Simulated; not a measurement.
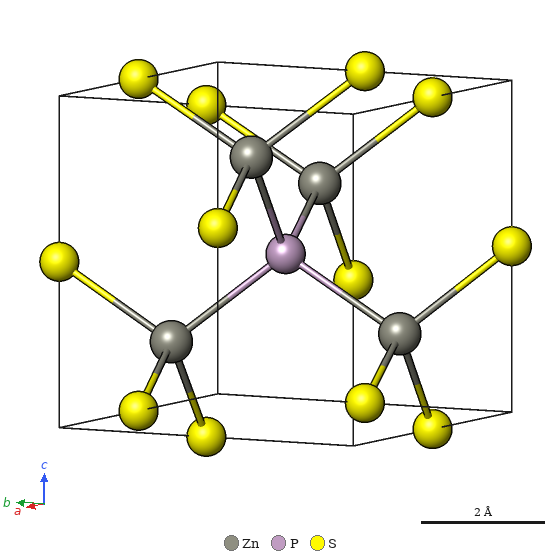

The image is a ball-and-stick drawing of a crystal, viewed from a general direction. The parallelepiped is the supercell. The host is ZnS, in a cell of 8 sites, and the cell carries a charge of +1.

> Spot the defect.

Phosphorus on a sulfur site (a substitutional impurity). It is bonded to four Zn in a tetrahedral arrangement at about 2.4 Å.

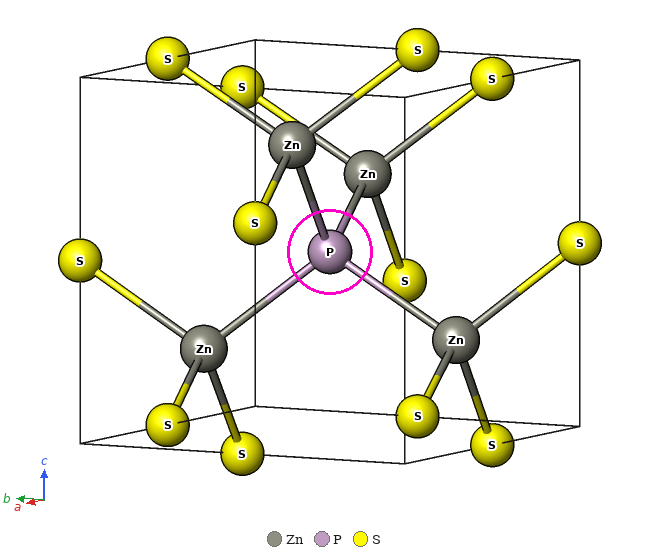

The same cell with a ring at the defect's site.

The atoms were relaxed in the host's cell with DFT PBE, scalar-relativistic, plane waves, PAW.

Run time: the PBE relaxation behind this needed 2.5 s (wall time) on 4 threads of Intel Xeon Platinum 8581C (Emerald Rapids). Shared machine; development build.
